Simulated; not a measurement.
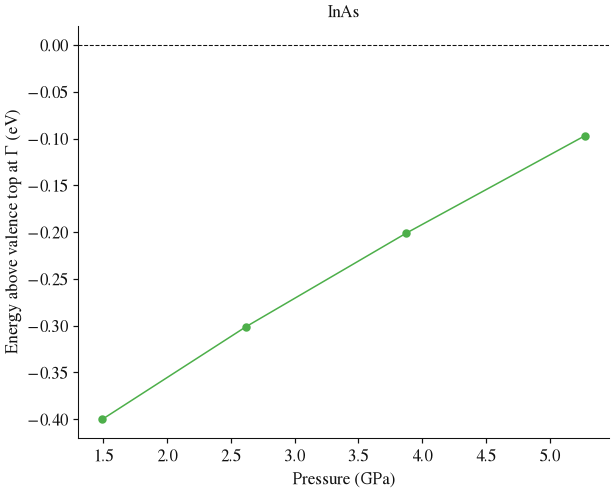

Lowest conduction level at Γ, counted from the valence-band top at Γ. A negative value at Γ means that the s-like level, then filled, lies under the p-like triplet: the bands are inverted and there is no gap.

System: zincblende InAs, space group F-43m (No. 216), 2 atoms in the primitive cell. The cell is scaled uniformly. PBE, built-in PAW set, no spin polarisation, no spin-orbit coupling, 10×10×10 k mesh, 420 eV cutoff, Fermi-Dirac smearing of 0.08 eV.

> How does this level move from 1.5 GPa to 5.3 GPa?

Γ rises by 0.30 eV.

> What is the pressure coefficient?

A straight line through the points has a slope of +80 at Γ (meV per GPa).

The values:
```
pressure  Γ (eV)  volume (Å³/atom)
 1.5 GPa   −0.40             28.76
 2.6 GPa   −0.30             28.21
 3.9 GPa   −0.20             27.65
 5.3 GPa   −0.10             27.10
```

Spin-orbit coupling is left out, which matters for In and As. Measured InAs has a positive gap at its own volume; this functional understates it.

Cost: 4 timed runs behind this (inputs of 2 atoms) needed 4.2 to 21 s of wall time each, on one thread (processor not recorded). The program was a development build.
